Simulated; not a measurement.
**Sn7CO16 (cell with a defect): density, localisation and related maps**

Input file:

```
crystal:
  lattice:
    - [4.827190347, -4.827190347, 0.0]
    - [-4.827190347, -4.827190347, 0.0]
    - [0.0, 4.827190347, -6.4763044993]
  atoms:
    - { symbol: C, position: [0.6133182531, 0.1220789898, 0.2385141651] }
    - { symbol: Sn, position: [0.375, 0.875, 0.75] }
    - { symbol: Sn, position: [0.125, 0.625, 0.25] }
    - { symbol: Sn, position: [0.875, 0.375, 0.75] }
    - { symbol: Sn, position: [0.25, 0.25, 0.5] }
    - { symbol: Sn, position: [0.0, 1.0, 0.0] }
    - { symbol: Sn, position: [0.75, 0.75, 0.5] }
    - { symbol: Sn, position: [0.5, 0.5, 0.0] }
    - { symbol: O, position: [0.3173235325, 0.1301625375, 0.2450340301] }
    - { symbol: O, position: [0.0684234766, 0.875, 0.75] }
    - { symbol: O, position: [0.8184234766, 0.625, 0.25] }
    - { symbol: O, position: [0.5684234766, 0.375, 0.75] }
    - { symbol: O, position: [0.910379116, 0.1361686142, 0.2417329676] }
    - { symbol: O, position: [0.6815765234, 0.875, 0.75] }
    - { symbol: O, position: [0.4315765234, 0.625, 0.25] }
    - { symbol: O, position: [0.1815765234, 0.375, 0.75] }
    - { symbol: O, position: [0.7444926955, 0.4491689717, 0.5071352029] }
    - { symbol: O, position: [0.5006637591, 0.1964432155, -0.0027295328] }
    - { symbol: O, position: [0.25, 0.9434234766, 0.5] }
    - { symbol: O, position: [0.0, 0.6934234766, 0.0] }
    - { symbol: O, position: [0.7376069678, 0.0566145827, 0.4909206071] }
    - { symbol: O, position: [0.5082041001, 0.8015118424, 0.0088752012] }
    - { symbol: O, position: [0.25, 0.5565765234, 0.5] }
    - { symbol: O, position: [0.0, 0.3065765234, 0.0] }
  host:
    lattice:
      - [4.827190347, 0.0, 0.0]
      - [0.0, 4.827190347, 0.0]
      - [0.0, 0.0, 3.2381522497]
    atoms:
      - { symbol: Sn, position: [0.5, 0.5, 0.5] }
      - { symbol: Sn, position: [0.0, 0.0, 0.0] }
      - { symbol: O, position: [0.1934234766, 0.8065765234, 0.5] }
      - { symbol: O, position: [0.8065765234, 0.1934234766, 0.5] }
      - { symbol: O, position: [0.3065765234, 0.3065765234, 0.0] }
      - { symbol: O, position: [0.6934234766, 0.6934234766, 0.0] }
basis:
  ecutwfc: 420
  xc_grid: 2
kpoints:
  mp_grid: { grid: [3, 3, 3], shift: [0.0, 0.0, 0.0] }
hamiltonian:
  xc: pbe
scf:
  occupations: { method: gaussian, width: 0.01 }
output:
  forces: true
  stress: false
  eigenvalues: true
  charged_corrections:
    defect_position: [0.625, 0.125, 0.25]
    epsilon: [[14.0248, 0.0, 0.0], [0.0, 14.0248, 0.0], [0.0, 0.0, 10.8937]]
  write_density: true
  write_potential: true
  elf: true
  volumetric_format: npy
relax:
  adjacent_minimum: "off"
  f_tol: 0.025
  max_steps: 45
```

Run with:

```sh
dft run input.yaml --threads 4 --pin off --max-ram 10240MiB --backend cpu --events-out ev --progress --plain --runs-dir out
```

The fields are those of the run's last geometry, not of the input's.

All numbers below come from an electronic-structure code, DFT PBE, scalar-relativistic, plane waves, PAW.

The density is the valence pseudo-density of a PAW calculation; it isn't the true density close to the nuclei.

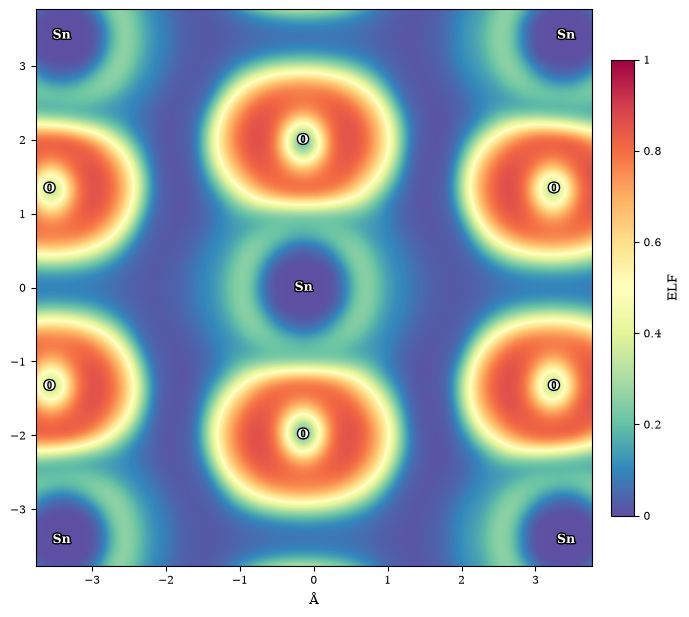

Figure 1. Electron localisation function on the (001) plane of the calculation cell.

Question: Describe what can be read from this map.

Answer: The section cuts through Sn and O sites. Sn–O (1.99 Å): the ELF peaks at about 0.80 in the valence shell of O, 0.6 Å from its nucleus, and is about 0.30 at the midpoint; no localised pair shows between them. Sn–O (2.09 Å): the ELF peaks at about 0.80 in the valence shell of O, 0.6 Å from its nucleus, and is about 0.25 at the midpoint (no localised pair shows between them). The ELF also peaks beside O, away from the bonds: lone-pair regions.

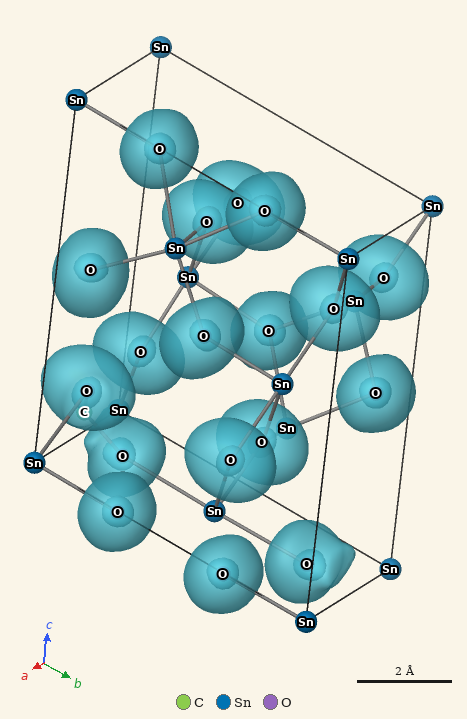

Figure 2. Isosurface of the electron localisation function at 0.65 (cyan), seen slightly off an axis. Core shells and regions of very low density are left out. Sticks mark near contacts.

Question: Describe the localisation domains.

Answer: At this value the surface marks out three regions on O in which the atom's valence shell and bonds are merged and 13 regions wrapped around O (the valence shell of each), counted in one cell of 24 atoms. Any copies at cell faces, edges or corners count once.


C–O (1.25 Å): the ELF peaks at about 0.85 between the atoms (inside overlapping PAW spheres, so only a guide) (a short, strongly polar bond). Sn–O (1.95 Å): the ELF peaks at about 0.80 in the valence shell of O, 0.6 Å from its nucleus, and is about 0.30 at the midpoint: no localised pair shows between them.

Question: Does the calculation make it a metal, or give it a gap?

Answer: It is gapped, with a Kohn–Sham gap of 0.54 eV on the k-point mesh, an upper bound to the gap of this method.

Time and hardware: the PBE relaxation behind this (24 atoms in its input) took 3.1 min of wall time on 4 threads of Intel Xeon 6975P-C (Granite Rapids), with a peak memory of 1.3 GiB. The machine was shared, so the time is rough. The program was a development build.
